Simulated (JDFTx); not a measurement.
Geometry relaxation, with input and output: InP (part 2 of 2)

Continued. System: InP (4 atoms in the cell). Method: Kohn-Sham DFT of a periodic cell, RPBE, PseudoDojo-SR-PBE-0.5-standard, no spin polarisation (JDFTx 1.7.0 (patched build)); cutoff 952.4 eV, 6×6×3 k-mesh, fermi-dirac of 0.05 eV. The structure derives from a Materials Project entry.

Geometry of the input (Å; fractional positions):
```
4.1681  0.0000  0.0000
-2.0841  3.6097  0.0000
0.0000  0.0000  6.8400
In 0.3333  0.6667  0.0002
In 0.6667  0.3333  0.5002
P  0.3333  0.6667  0.3748
P  0.6667  0.3333  0.8748
```

Log, continued:
```
-------- Electronic minimization -----------
Will mix electronic density at each iteration.
	FillingsUpdate:  mu: +0.266544425  nElectrons: 36.000000
	FillingsUpdate:  mu: +0.243580840  nElectrons: 36.000000
SCF: Cycle:  0   F: -126.555866460734137   dF: -3.377e-03   |Residual|: 7.705e-03   |deigs|: 1.427e-03
	FillingsUpdate:  mu: +0.243757114  nElectrons: 36.000000
SCF: Cycle:  1   F: -126.555935142590769   dF: -6.868e-05   |Residual|: 2.999e-03   |deigs|: 1.702e-03
	FillingsUpdate:  mu: +0.244002417  nElectrons: 36.000000
SCF: Cycle:  2   F: -126.555951414938050   dF: -1.627e-05   |Residual|: 1.324e-03   |deigs|: 1.083e-03
	FillingsUpdate:  mu: +0.244141596  nElectrons: 36.000000
SCF: Cycle:  3   F: -126.555952937549037   dF: -1.523e-06   |Residual|: 4.525e-04   |deigs|: 1.381e-04
	FillingsUpdate:  mu: +0.244220051  nElectrons: 36.000000
SCF: Cycle:  4   F: -126.555953521829153   dF: -5.843e-07   |Residual|: 2.086e-04   |deigs|: 1.455e-04
	FillingsUpdate:  mu: +0.244225372  nElectrons: 36.000000
SCF: Cycle:  5   F: -126.555953690343770   dF: -1.685e-07   |Residual|: 1.281e-04   |deigs|: 3.823e-05
	FillingsUpdate:  mu: +0.244250052  nElectrons: 36.000000
SCF: Cycle:  6   F: -126.555953764716392   dF: -7.437e-08   |Residual|: 5.476e-05   |deigs|: 2.198e-05
	FillingsUpdate:  mu: +0.244251832  nElectrons: 36.000000
SCF: Cycle:  7   F: -126.555953786792173   dF: -2.208e-08   |Residual|: 3.213e-05   |deigs|: 8.980e-06
	FillingsUpdate:  mu: +0.244251168  nElectrons: 36.000000
SCF: Cycle:  8   F: -126.555953801136184   dF: -1.434e-08   |Residual|: 1.077e-05   |deigs|: 1.146e-05
	FillingsUpdate:  mu: +0.244252356  nElectrons: 36.000000
SCF: Cycle:  9   F: -126.555953808111624   dF: -6.975e-09   |Residual|: 9.705e-06   |deigs|: 9.023e-06
	FillingsUpdate:  mu: +0.244252745  nElectrons: 36.000000
SCF: Cycle: 10   F: -126.555953811879888   dF: -3.768e-09   |Residual|: 3.406e-06   |deigs|: 1.966e-05
	FillingsUpdate:  mu: +0.244252762  nElectrons: 36.000000
SCF: Cycle: 11   F: -126.555953814110310   dF: -2.230e-09   |Residual|: 4.000e-06   |deigs|: 9.289e-06
	FillingsUpdate:  mu: +0.244252756  nElectrons: 36.000000
SCF: Cycle: 12   F: -126.555953815312193   dF: -1.202e-09   |Residual|: 3.470e-06   |deigs|: 2.019e-05
	FillingsUpdate:  mu: +0.244252724  nElectrons: 36.000000
SCF: Cycle: 13   F: -126.555953815984836   dF: -6.726e-10   |Residual|: 3.049e-06   |deigs|: 1.589e-05
	FillingsUpdate:  mu: +0.244252692  nElectrons: 36.000000
SCF: Cycle: 14   F: -126.555953816251986   dF: -2.671e-10   |Residual|: 4.542e-06   |deigs|: 4.847e-06
SCF: Converged (|Delta E|<1.000000e-09 for 2 iters).

Setting wave functions to eigenvectors of Hamiltonian
# Lattice vectors:
R =
[      8.00904     -4.00452            0  ]
[  2.93473e-12      6.93603            0  ]
[            0            0      13.1406  ]
unit cell volume = 729.974

# Strain tensor in Cartesian coordinates:
[     0.016816  3.72565e-13            0  ]
[  3.72589e-13     0.016816            0  ]
[            0            0    0.0166266  ]

# Stress tensor in Cartesian coordinates [Eh/a0^3]:
[  -7.1411e-06            0            0  ]
[            0  -7.1411e-06            0  ]
[            0            0 -6.32457e-06  ]

# Ionic positions in cartesian coordinates:
ion In   0.000000000103377   4.624021722791957   0.002502633752558 1
ion In   4.004520279712613   2.312010861397447   6.572811775114996 1
ion P   0.000000000103377   4.624021722791957   4.925242362866788 1
ion P   4.004520279712613   2.312010861397447  11.495551504229226 1

# Forces in Cartesian coordinates:
force In   0.000000000000000  -0.000000000000000  -0.000157829450792 1
force In   0.000000000000000   0.000000000000000  -0.000157829450792 1
force P  -0.000000000000000  -0.000000000000000   0.000161598072179 1
force P  -0.000000000000000  -0.000000000000000   0.000161598072179 1

# Energy components:
   Eewald =      -87.5073346467615210
       EH =       38.1496354462665153
     Eloc =     -114.4065326656242263
      Enl =      -27.8157353038122679
      Exc =      -44.3075112949424508
 Exc_core =       20.3353508483031611
       KE =       88.9961781337554072
-------------------------------------
     Etot =     -126.5559494828153930
       TS =        0.0000043334365948
-------------------------------------
        F =     -126.5559538162519857

LatticeMinimize: Iter:   2  F: -126.555953816251986  |grad|_K:  1.033e-03  alpha:  1.000e+00  linmin: -9.986e-01

#--- Lowdin population analysis ---
# oxidation-state In +0.370 +0.370
# oxidation-state P -0.334 -0.334

-------- Electronic minimization -----------
Will mix electronic density at each iteration.
	FillingsUpdate:  mu: +0.244252692  nElectrons: 36.000000
	FillingsUpdate:  mu: +0.242334645  nElectrons: 36.000000
SCF: Cycle:  0   F: -126.555961514453344   dF: -2.761e-05   |Residual|: 7.173e-04   |deigs|: 1.870e-05
	FillingsUpdate:  mu: +0.242354305  nElectrons: 36.000000
SCF: Cycle:  1   F: -126.555962298372506   dF: -7.839e-07   |Residual|: 3.423e-04   |deigs|: 1.352e-04
	FillingsUpdate:  mu: +0.242379109  nElectrons: 36.000000
[... 5 further cycles ...]
SCF: Cycle:  7   F: -126.555962606336578   dF: -8.595e-10   |Residual|: 5.098e-06   |deigs|: 2.816e-06
	FillingsUpdate:  mu: +0.242399768  nElectrons: 36.000000
SCF: Cycle:  8   F: -126.555962606887306   dF: -5.507e-10   |Residual|: 4.102e-06   |deigs|: 8.255e-06
SCF: Converged (|Delta E|<1.000000e-09 for 2 iters).

Setting wave functions to eigenvectors of Hamiltonian
# Lattice vectors:
R =
[      8.01852     -4.00926            0  ]
[  3.15365e-12      6.94424            0  ]
[            0            0      13.1544  ]
unit cell volume = 732.47

# Strain tensor in Cartesian coordinates:
[    0.0180198  4.00268e-13            0  ]
[  4.00383e-13    0.0180198            0  ]
[            0            0    0.0176921  ]

# Stress tensor in Cartesian coordinates [Eh/a0^3]:
[ -1.46471e-06            0            0  ]
[            0 -1.46471e-06            0  ]
[            0            0  1.97595e-06  ]

# Ionic positions in cartesian coordinates:
ion In   0.000000000103623   4.629495999313658  -0.000356131328168 1
ion In   4.009261142248125   2.314747999658406   6.576839523112031 1
ion P   0.000000000103623   4.629495999313658   4.933266026528838 1
ion P   4.009261142248125   2.314747999658406  11.510461680969039 1

# Forces in Cartesian coordinates:
force In   0.000000000000000   0.000000000000000   0.000211402891062 1
force In   0.000000000000000  -0.000000000000000   0.000211402891062 1
force P  -0.000000000000000  -0.000000000000000  -0.000203528395999 1
force P   0.000000000000000  -0.000000000000000  -0.000203528395999 1

# Energy components:
   Eewald =      -87.4070078364188134
       EH =       38.2046866619242991
     Eloc =     -114.5578415203398777
      Enl =      -27.8186787698002682
      Exc =      -44.3045837846102231
 Exc_core =       20.3353507442864370
       KE =       88.9921168595921444
-------------------------------------
     Etot =     -126.5559576453662913
       TS =        0.0000049615210104
-------------------------------------
        F =     -126.5559626068873058

LatticeMinimize: Iter:   3  F: -126.555962606887306  |grad|_K:  4.777e-04  alpha:  1.000e+00  linmin:  1.043e-01

#--- Lowdin population analysis ---
# oxidation-state In +0.370 +0.370
# oxidation-state P -0.334 -0.334

-------- Electronic minimization -----------
Will mix electronic density at each iteration.
	FillingsUpdate:  mu: +0.242399768  nElectrons: 36.000000
	FillingsUpdate:  mu: +0.242142689  nElectrons: 36.000000
SCF: Cycle:  0   F: -126.555962469181409   dF: -2.800e-06   |Residual|: 3.866e-04   |deigs|: 4.998e-06
	FillingsUpdate:  mu: +0.242139882  nElectrons: 36.000000
SCF: Cycle:  1   F: -126.555962870061066   dF: -4.009e-07   |Residual|: 2.001e-04   |deigs|: 1.934e-05
	FillingsUpdate:  mu: +0.242139102  nElectrons: 36.000000
[... 5 further cycles ...]
SCF: Cycle:  7   F: -126.555963037368187   dF: -7.594e-10   |Residual|: 1.375e-06   |deigs|: 1.858e-06
	FillingsUpdate:  mu: +0.242140683  nElectrons: 36.000000
SCF: Cycle:  8   F: -126.555963037910260   dF: -5.421e-10   |Residual|: 9.584e-07   |deigs|: 2.102e-06
SCF: Converged (|Delta E|<1.000000e-09 for 2 iters).

Setting wave functions to eigenvectors of Hamiltonian
# Lattice vectors:
R =
[      8.02105     -4.01053            0  ]
[  3.21222e-12      6.94643            0  ]
[            0            0       13.153  ]
unit cell volume = 732.856

# Strain tensor in Cartesian coordinates:
[    0.0183407  4.07707e-13            0  ]
[  4.07819e-13    0.0183407            0  ]
[            0            0    0.0175864  ]

# Stress tensor in Cartesian coordinates [Eh/a0^3]:
[  9.35681e-07            0            0  ]
[            0  9.35681e-07            0  ]
[            0            0  2.39564e-07  ]

# Ionic positions in cartesian coordinates:
ion In   0.000000000103689   4.630955402304830   0.001819166723879 1
ion In   4.010525022312939   2.315477701154021   6.578331153191793 1
ion P   0.000000000103689   4.630955402304830   4.930577976130246 1
ion P   4.010525022312939   2.315477701154021  11.507089962598162 1

# Forces in Cartesian coordinates:
force In   0.000000000000000   0.000000000000000  -0.000163409047634 1
force In  -0.000000000000000  -0.000000000000000  -0.000163409047634 1
force P  -0.000000000000000  -0.000000000000000   0.000155365751050 1
force P   0.000000000000000   0.000000000000000   0.000155365751050 1

# Energy components:
   Eewald =      -87.3920155906282190
       EH =       38.2127197351573358
     Eloc =     -114.5801925758772626
      Enl =      -27.8191529082661688
      Exc =      -44.3041092762686475
 Exc_core =       20.3353507259336155
       KE =       88.9914420102113866
-------------------------------------
     Etot =     -126.5559578797379743
       TS =        0.0000051581722794
-------------------------------------
        F =     -126.5559630379102600

LatticeMinimize: Iter:   4  F: -126.555963037910260  |grad|_K:  3.376e-04  alpha:  1.000e+00  linmin:  3.974e-01

#--- Lowdin population analysis ---
# oxidation-state In +0.370 +0.370
# oxidation-state P -0.334 -0.334

-------- Electronic minimization -----------
Will mix electronic density at each iteration.
	FillingsUpdate:  mu: +0.242140683  nElectrons: 36.000000
	FillingsUpdate:  mu: +0.242238201  nElectrons: 36.000000
SCF: Cycle:  0   F: -126.555963355931766   dF: -2.879e-07   |Residual|: 1.191e-04   |deigs|: 1.095e-06
	FillingsUpdate:  mu: +0.242238853  nElectrons: 36.000000
SCF: Cycle:  1   F: -126.555963395888284   dF: -3.996e-08   |Residual|: 6.065e-05   |deigs|: 7.201e-06
	FillingsUpdate:  mu: +0.242238852  nElectrons: 36.000000
[... 3 further cycles ...]
SCF: Cycle:  5   F: -126.555963412065751   dF: -5.443e-10   |Residual|: 1.022e-06   |deigs|: 8.800e-07
	FillingsUpdate:  mu: +0.242238239  nElectrons: 36.000000
SCF: Cycle:  6   F: -126.555963412275460   dF: -2.097e-10   |Residual|: 7.306e-07   |deigs|: 1.408e-06
SCF: Converged (|Delta E|<1.000000e-09 for 2 iters).

Setting wave functions to eigenvectors of Hamiltonian
# Lattice vectors:
R =
[      8.02039     -4.01019            0  ]
[   3.1969e-12      6.94586            0  ]
[            0            0      13.1526  ]
unit cell volume = 732.712

# Strain tensor in Cartesian coordinates:
[    0.0182569  4.05776e-13            0  ]
[  4.05874e-13    0.0182569            0  ]
[            0            0    0.0175542  ]

# Stress tensor in Cartesian coordinates [Eh/a0^3]:
[  1.89468e-07            0            0  ]
[            0  1.89468e-07            0  ]
[            0            0  5.60199e-07  ]

# Ionic positions in cartesian coordinates:
ion In   0.000000000103672   4.630574021883957   0.001061652818941 1
ion In   4.010194737179932   2.315287010943577   6.577365740011655 1
ion P   0.000000000103672   4.630574021883957   4.931179565162985 1
ion P   4.010194737179932   2.315287010943577  11.507483652355702 1

# Forces in Cartesian coordinates:
force In  -0.000000000000000   0.000000000000000  -0.000029048694697 1
force In   0.000000000000000   0.000000000000000  -0.000029048694697 1
force P   0.000000000000000   0.000000000000000   0.000044273915016 1
force P   0.000000000000000   0.000000000000000   0.000044273915016 1

# Energy components:
   Eewald =      -87.3975758954447457
       EH =       38.2097575937168656
     Eloc =     -114.5719183425896261
      Enl =      -27.8189766852284599
      Exc =      -44.3042857611370522
 Exc_core =       20.3353507378585583
       KE =       88.9916900220910918
-------------------------------------
     Etot =     -126.5559583307333753
       TS =        0.0000050815420797
-------------------------------------
        F =     -126.5559634122754602

LatticeMinimize: Iter:   5  F: -126.555963412275460  |grad|_K:  8.953e-05  alpha:  1.000e+00  linmin: -2.097e-01
LatticeMinimize: Converged (|Delta F|<1.000000e-06 for 2 iters).

#--- Lowdin population analysis ---
# oxidation-state In +0.370 +0.370
# oxidation-state P -0.334 -0.334

Dumping 'run.eigStats' ...
	eMin: -0.292188 at state 6 ( [ +0.000000 +0.500000 +0.000000 ] spin 0 )
	HOMO: +0.232725 at state 0 ( [ +0.000000 +0.000000 +0.000000 ] spin 0 )
	mu  : +0.242238
	LUMO: +0.250251 at state 0 ( [ +0.000000 +0.000000 +0.000000 ] spin 0 )
	eMax: +0.510166 at state 7 ( [ +0.000000 +0.500000 +0.333333 ] spin 0 )
	HOMO-LUMO gap: +0.017526
	Optical gap  : +0.017526 at state 0 ( [ +0.000000 +0.000000 +0.000000 ] spin 0 )
Done!
```

Trajectory as extended XYZ (Å, eV, eV/Å), 6 frames, from step=0 to step=5:
```
4
Lattice="4.1681 0.0000 0.0000 -2.0841 3.6097 0.0000 0.0000 0.0000 6.8400" Properties=species:S:1:pos:R:3:forces:R:3 step=0 energy=-3443.70680
In    0.0000    2.4065    0.0013    0.0000   0.0000   0.0026
In    2.0841    1.2032    3.4213    0.0000   0.0000   0.0026
P     0.0000    2.4065    2.5637    0.0000   0.0000  -0.0028
P     2.0841    1.2032    5.9837    0.0000   0.0000  -0.0028
4
Lattice="4.1808 0.0000 0.0000 -2.0904 3.6207 0.0000 0.0000 0.0000 6.8606" Properties=species:S:1:pos:R:3:forces:R:3 step=1 energy=-3443.72464
In    0.0000    2.4138    0.0014    0.0000   0.0000  -0.0003
In    2.0904    1.2069    3.4317    0.0000   0.0000  -0.0003
P     0.0000    2.4138    2.5713    0.0000   0.0000   0.0008
P     2.0904    1.2069    6.0016    0.0000   0.0000   0.0008
4
Lattice="4.2382 0.0000 0.0000 -2.1191 3.6704 0.0000 0.0000 0.0000 6.9537" Properties=species:S:1:pos:R:3:forces:R:3 step=2 energy=-3443.76294
In    0.0000    2.4469    0.0013    0.0000   0.0000  -0.0081
In    2.1191    1.2235    3.4782    0.0000   0.0000  -0.0081
P     0.0000    2.4469    2.6063    0.0000   0.0000   0.0083
P     2.1191    1.2235    6.0832    0.0000   0.0000   0.0083
4
Lattice="4.2432 0.0000 0.0000 -2.1216 3.6747 0.0000 0.0000 0.0000 6.9610" Properties=species:S:1:pos:R:3:forces:R:3 step=3 energy=-3443.76318
In    0.0000    2.4498   -0.0002    0.0000   0.0000   0.0109
In    2.1216    1.2249    3.4803    0.0000   0.0000   0.0109
P     0.0000    2.4498    2.6106    0.0000   0.0000  -0.0105
P     2.1216    1.2249    6.0911    0.0000   0.0000  -0.0105
4
Lattice="4.2446 0.0000 0.0000 -2.1223 3.6759 0.0000 0.0000 0.0000 6.9603" Properties=species:S:1:pos:R:3:forces:R:3 step=4 energy=-3443.76319
In    0.0000    2.4506    0.0010    0.0000   0.0000  -0.0084
In    2.1223    1.2253    3.4811    0.0000   0.0000  -0.0084
P     0.0000    2.4506    2.6091    0.0000   0.0000   0.0080
P     2.1223    1.2253    6.0893    0.0000   0.0000   0.0080
4
Lattice="4.2442 0.0000 0.0000 -2.1221 3.6756 0.0000 0.0000 0.0000 6.9601" Properties=species:S:1:pos:R:3:forces:R:3 step=5 energy=-3443.76320
In    0.0000    2.4504    0.0006    0.0000   0.0000  -0.0015
In    2.1221    1.2252    3.4806    0.0000   0.0000  -0.0015
P     0.0000    2.4504    2.6095    0.0000   0.0000   0.0023
P     2.1221    1.2252    6.0895    0.0000   0.0000   0.0023
```

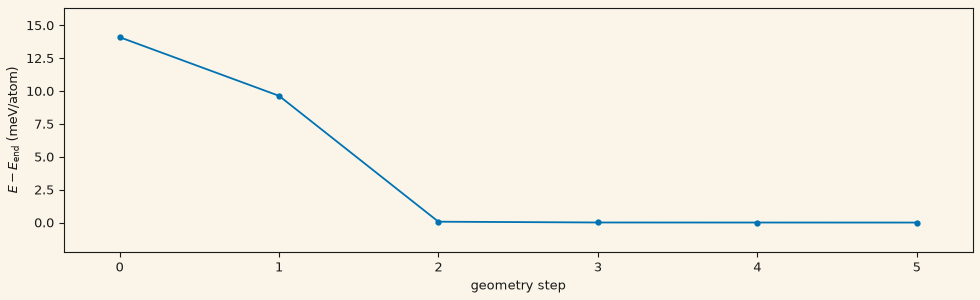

Fig. 1: Progress of the relaxation, step by step (steps are counted from 0).

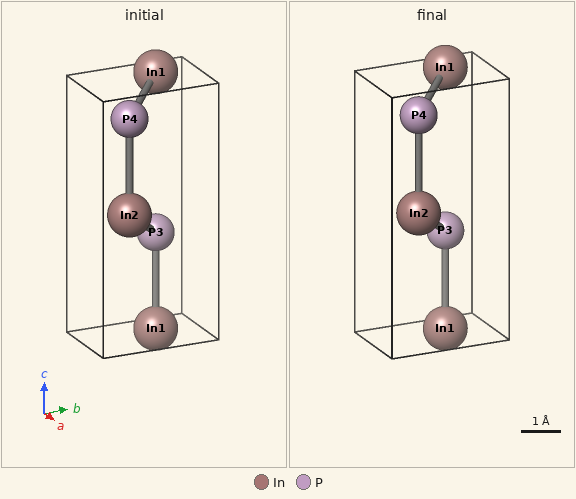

Fig. 2: Before (left) and after (right) the relaxation, at one scale (ball-and-stick view of the cell of the calculation, seen slightly off an axis). Over 5 geometry steps the energy falls by 14.1 meV per atom. The largest force component goes from 0.0028 to 0.0023 eV/Å. No atom moves by more than 0.005 Å relative to the cell. Cell: a = b 4.168 → 4.244 Å (+1.8 %), c 6.840 → 6.960 Å (+1.8 %). Volume +5.5 %. Among the contacts that change: In1–P3 2.562 → 2.609 Å, In1–P4 2.555 → 2.601 Å. The space group stays P6_3mc (No. 186). (Atoms are counted from 1 in the order of the input.)

Results in brief:

| quantity | value |
| --- | --- |
| outcome | converged |
| space group (tolerance 0.01 Å) | P6₃mc (186) |
| electrons treated | 36 |
| free energy | −3443.7632 eV |
| Fermi energy | 6.592 eV |
| gap on the k-point mesh | 0.48 eV |
| pressure | −0.01 GPa |
| final volume | 108.58 Å³ |
| largest force (length of the vector) at the end | 0.002 eV/Å |
| final cell | a = 4.244 Å, b = 4.244 Å, c = 6.960 Å, α = 90.00°, β = 90.00°, γ = 120.00° |

Hardware used: one thread of Arm Neoverse V1. The host was shared with other jobs.
